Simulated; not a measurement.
System: MoSe₂ (a slab or sheet, periodic in two directions).

Structure:
```yaml
crystal:
  lattice:
    - [3.28220, 0.00000, 0.00000]
    - [-1.64110, 2.84250, 0.00000]
    - [0.00000, 0.00000, 32.68320]
  atoms:
    - { symbol: Se, position: [0.33333, 0.66667, 0.44874] }
    - { symbol: Mo, position: [0.00000, 0.00000, 0.50000] }
    - { symbol: Se, position: [0.33333, 0.66667, 0.55124] }
```

Calculation: a free-standing sheet under strain in its plane, atoms relaxed at each strain, energy counts from the given unstrained cell, the sheet is isolated along c, plane waves with PAW datasets, Γ-centred k mesh. Level: PBE with D3(BJ), no spin polarisation.

- wave cutoff: 420 eV
- k mesh: 12×12×1
- occupations: Gaussian
- smearing width: 0.02 eV
- boundary: isolated
- strain kind: along x

Predict the energy change against strain. The strain takes the values −2, 0, 2, 5 %.

The energy rises on both sides of the starting structure, which is therefore the lowest of these points. The energy change is 14.37 meV/cell at strain −2 % and 73.70 meV/cell at 5 %; the lowest computed point is at strain 0 % (0.00 meV/cell), and no other minimum shows.

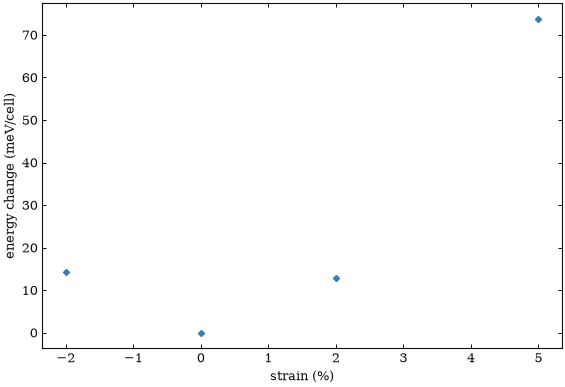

Note: structure snapped to symmetry; xc potential rough in thin density.

Wall time of the runs with 3 atoms in the input: PBE+D3(BJ) cell relaxation, 6.3 s; PBE+D3(BJ) relaxation (3 runs), 9.2 to 11 s each. They ran on 4 threads of AMD EPYC 9R45 (Zen 5). Launch command: `dft run input.yaml --threads 4 --pin off --max-ram 10240MiB --backend cpu --events-out ev --progress --plain --runs-dir out`. This isn't a like-for-like benchmark. The hosts were shared, and the program was a development build.
